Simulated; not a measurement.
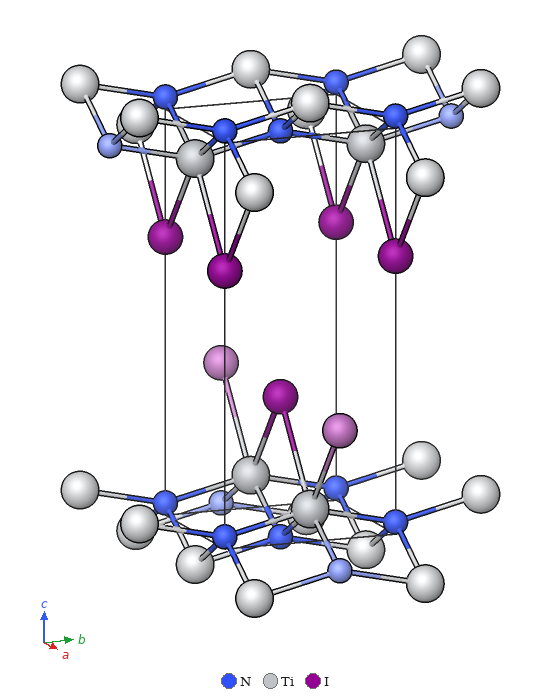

An orthographic ball-and-stick view of the structure, slightly off an axis. The wireframe shows the conventional unit cell. Outside the box, the atoms bonded to those within are drawn, in fainter colours. Cell: a = 3.49 Å, b = 3.91 Å, c = 8.88 Å, α = 90.00°, β = 90.00°, γ = 90.00°.

Provenance: a structure as deposited in the Crystallography Open Database, scaled to 97.6 % of the listed volume; not relaxed. It was run through an electronic-structure code as a DFT input.

What is this?

Chemical formula TiIN. The structure has Pmmn (No. 59) symmetry and a primitive orthorhombic lattice. Cell content: 2 Ti, 2 I, 2 N, that is 2 formula units. N is coordinated by four Ti at about 2.0 Å. The coordination shell of Ti holds four N and two I (about 2.0 Å to N, 2.7 Å to I). Each I atom has two Ti in a bent arrangement at about 2.7 Å around it. Some metal-metal contacts may not be counted. The contacts within bonding distance build TiIN layers parallel to (001).

Computational set-up: unnamed code, DFT, PAW plane waves, HSE06, E_cut = 420 eV, k-points about 0.71 Å⁻¹ apart, Fermi-Dirac smearing of 0.011 eV, no spin polarisation.

Classify it as metallic or gapped, with the value.

A semiconductor at this level, with a gap of 0.85 eV on the k-mesh.

What charge does Bader's analysis assign to each element?

Ti +2.05 e; I -0.49 e; N -1.56 e.

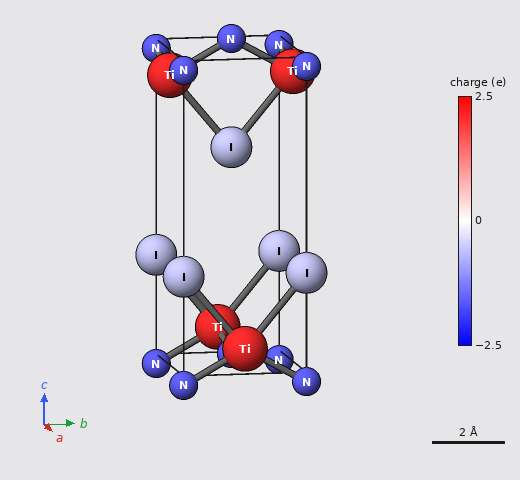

The atoms coloured by those charges. The run's cell of 6 atoms is drawn, so axes and origin can differ from the first picture.

Is this the optimised geometry for these settings?

No. The largest force is 0.85 eV/Å, on I. The pressure is 4.7 GPa, so the cell would expand. The stress isn't hydrostatic: its largest component is 6.8 GPa in size.

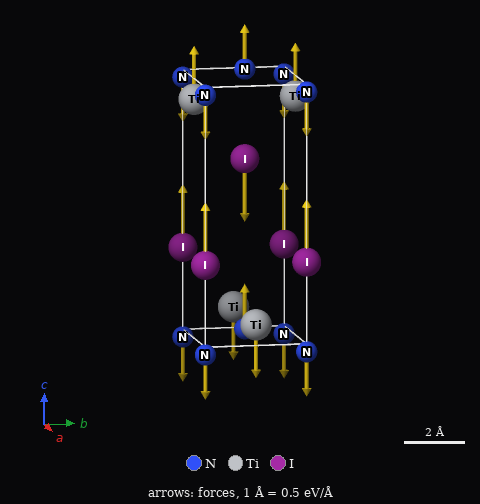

The forces as arrows. The run's cell of 6 atoms is drawn, so axes and origin can differ from the first picture.

Time and hardware: the run behind this (6 atoms in its input) took 46 s (wall time) on 2 threads (processor not recorded). The program was a development build.
